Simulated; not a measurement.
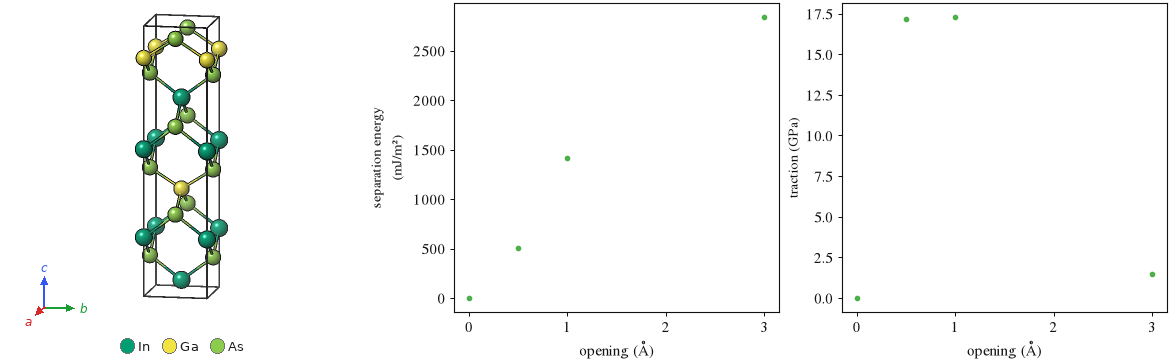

Plotted: separation energy and traction against opening for In₂GaAs₃, space group I-4m2 (No. 119). The cell is drawn beside the plot.

Structure:
```xyz
12
Lattice="-4.1952 0.0000 0.0000 0.0000 -4.1952 0.0000 0.0000 0.0000 17.9171" Properties=species:S:1:pos:R:3 pbc="T T T"
In    0.0000    0.0000    3.9112
In   -2.0976   -2.0976   12.8698
In    0.0000    0.0000    9.7453
In   -2.0976   -2.0976    0.7867
Ga    0.0000   -4.1952   15.7868
Ga   -2.0976   -2.0976    6.8282
As    0.0000   -2.0976   11.3075
As   -2.0976    0.0000    2.3489
As   -2.0976    0.0000    8.1717
As   -4.1952   -2.0976   17.1302
As   -2.0976    0.0000   14.4433
As    0.0000   -2.0976    5.4848
```

Computed with an electronic-structure code: rigid opening of a crystal across a plane by lengthening cell vector c along the normal, one cut a cell, unrelaxed, by plane-wave density functional theory with PAW datasets, free energies less that of the undisturbed cell; scalar-relativistic. Level: PBEsol, no spin polarisation.

- wave cutoff: 420 eV
- k mesh: 11×11×3
- occupations: Gaussian
- smearing width: 0.15 eV
- k shift: (0, 0, 0) (mesh steps)
- start: relaxed
- height of the cut: 0 (fraction of cell vector c)

**Read off the course of the separation energy.**

It rises from 0.0 mJ/m² at opening 0.0 Å to 2840.1 mJ/m² at 3.0 Å.

**Read off the course of the traction.**

It goes from 0.00 GPa at opening 0.0 Å to 1.48 GPa at 3.0 Å, not monotonically, with a high of 17.29 GPa at 1.0 Å.

Run times: 4 of the runs behind this (PBEsol single point; inputs of 12 atoms) needed 71 s to 3 min of wall time each, on 2 threads of Arm Neoverse V2. Launch command: `dft run input.yaml --threads 2 --pin off --max-ram 5120MiB --backend cpu --events-out ev --progress --plain --runs-dir out`. The hosts were shared, and the program was a development build.
